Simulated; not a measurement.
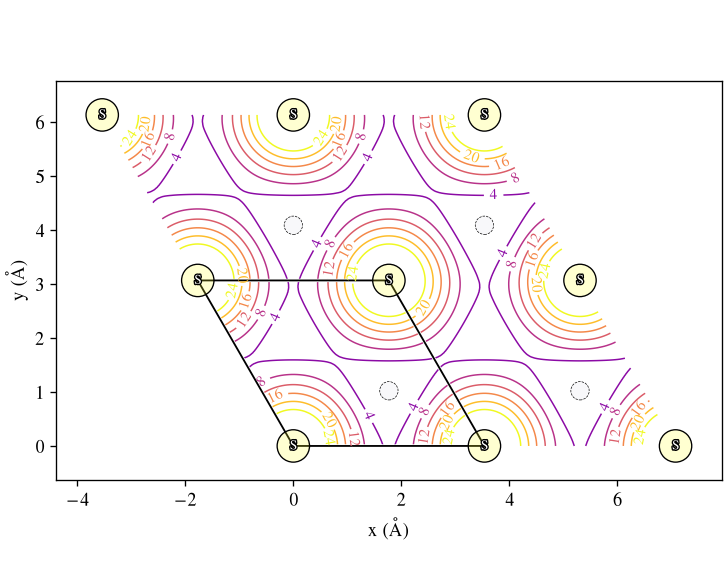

Energy landscape of N₂ on a two-dimensional sheet of PtS₂ (1T type) (3 atoms of substrate and one adsorbate in a 1 × 1 cell). N2 is moved over the surface cell at a fixed height above a rigid substrate; the origin of the map has the adsorbate above S3; the height is held at 3.40 Å. Places are given modulo a cell vector. The map is drawn in real space over the plane of the surface. The grid has 6 × 6 points; 10 points were computed and 26 follow by symmetry. All energies are given in meV relative to the lowest grid point. With one adsorbate in each 1 × 1 cell, its nearest image is 3.5 Å away, so neighbouring adsorbates interact. At a fixed height the lowest place need not be the adsorption site. Theory: DFT PBE+D3(BJ), scalar-relativistic, plane waves, PAW. Settings: cutoff 420 eV, k-mesh 9×9×1, gaussian smearing 0.05 eV, no spin polarisation.

In the figure: contour lines labelled in meV (none above 24), labelled circles for the atoms of the top layer and small ones for the second layer, the outline of one cell of the 2 × 2 shown. Between grid points the surface is interpolated. 

> What does the map say about the system?

The lowest grid point is at a threefold hollow over a second-layer Pt atom, (4/6, 2/6) of the cell vectors. There is a further well near a threefold hollow over a third-layer S atom, (2/6, 4/6) of the cell vectors (1.8 meV above the lowest at that grid point). The highest grid point, the top site over a surface S atom, (0/6, 0/6) of the cell vectors, lies 34.4 meV above the lowest. On the interpolated surface the easiest way out of the lowest well to the well at a threefold hollow over a third-layer S atom, (2/6, 4/6) of the cell vectors passes a barrier of about 3.8 meV.

The values on the grid:

```csv
"second ↓, first →",0/6,1/6,2/6,3/6,4/6,5/6
5/6,26.1,14.8,4.5,4.5,14.8,26.1
4/6,10.8,4.5,1.8,4.5,10.8,14.2
3/6,3.8,4.5,4.5,3.8,3.4,3.4
2/6,10.8,14.8,10.8,3.4,0.0,3.4
1/6,26.1,26.1,14.2,3.4,3.4,14.2
0/6,34.4,26.1,10.8,3.8,10.8,26.1
```

The input of one point:

```yaml
crystal:
  lattice:
    - [3.5415278079, 0.0, 0.0]
    - [-1.7707639039, 3.0670530498, 0.0]
    - [0.0, 0.0, 20.9835307746]
  atoms:
    - { symbol: S, position: [0.6666666667, 0.3333333333, 0.1906256884] }
    - { symbol: Pt, position: [0.0, 0.0, 0.2498037839] }
    - { symbol: S, position: [0.3333333333, 0.6666666667, 0.3089818794] }
    - { symbol: "N", position: [1.0, 1.0, 0.4710137146] }
    - { symbol: "N", position: [1.0, 1.0, 0.5234357789] }
basis:
  ecutwfc: 420
kpoints:
  mp_grid: { grid: [9, 9, 1] }
hamiltonian:
  xc: pbe
  pseudopotentials: { kind: paw, paw: { folder: soft_1 } }
  dispersion: d3bj
scf:
  occupations: { method: gaussian, width: 0.05 }
output:
  forces: true
  eigenvalues: true
efield:
  axis: 3
  dipole_correction: true
  ramp_width: 0.04
```

Each point was launched as `dft run input.yaml --threads 1 --pin off --max-ram 3072MiB --backend cpu --events-out ev --progress --plain --runs-dir out`. Time for the 10 points that were run: 3.2 min on 1 thread of Arm Neoverse V2, on a shared host.
